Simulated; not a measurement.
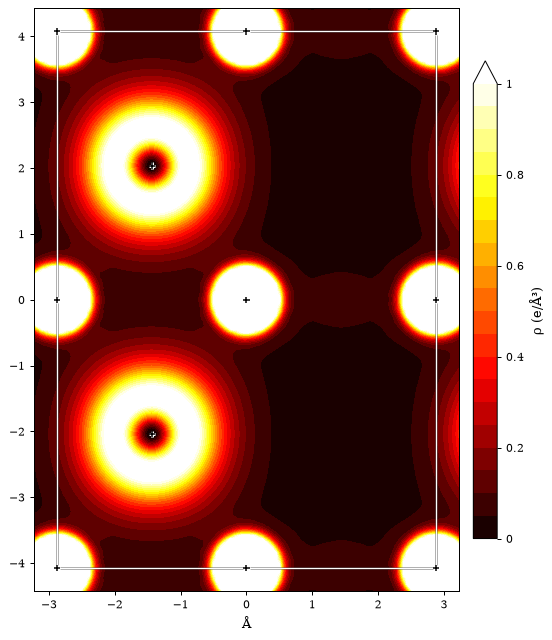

The valence electron density on a plane through atoms (crosses mark nuclei in the plane).

The calculation used DFT PBE, scalar-relativistic, plane waves, PAW.

Candidates:
A. ZrS, a = 5.23 Å, b = 5.23 Å, c = 5.23 Å, α = 90.00°, β = 90.00°, γ = 90.00°. Space group Fm-3m.
B. Li$_{2}$S, a = 5.76 Å, b = 5.76 Å, c = 5.76 Å, α = 90.00°, β = 90.00°, γ = 90.00°. Space group Fm-3m; changed on purpose from its base cell (volume × 1.03).
C. Ca$_{7}$ZnF$_{16}$ (cell charge −1, with a compensating background) (cell with a defect), a = 7.79 Å, b = 7.79 Å, c = 7.79 Å, α = 60.00°, β = 60.00°, γ = 60.00°. Spin-polarised.

Q: Which candidate gave the map?

A: Candidate B: Li$_{2}$S on the (101) plane of the conventional cell, which holds Li and S. Li–S (2.50 Å): ρ is about 0.28 e/Å³ halfway.

Run times: 3 timed runs behind this (inputs of 2 to 24 atoms) took 4.1 to 75 s of wall time each, on 1 to 4 threads of various Arm Neoverse and Intel Xeon processors. The hosts were shared, so the times are rough. The program was a development build.
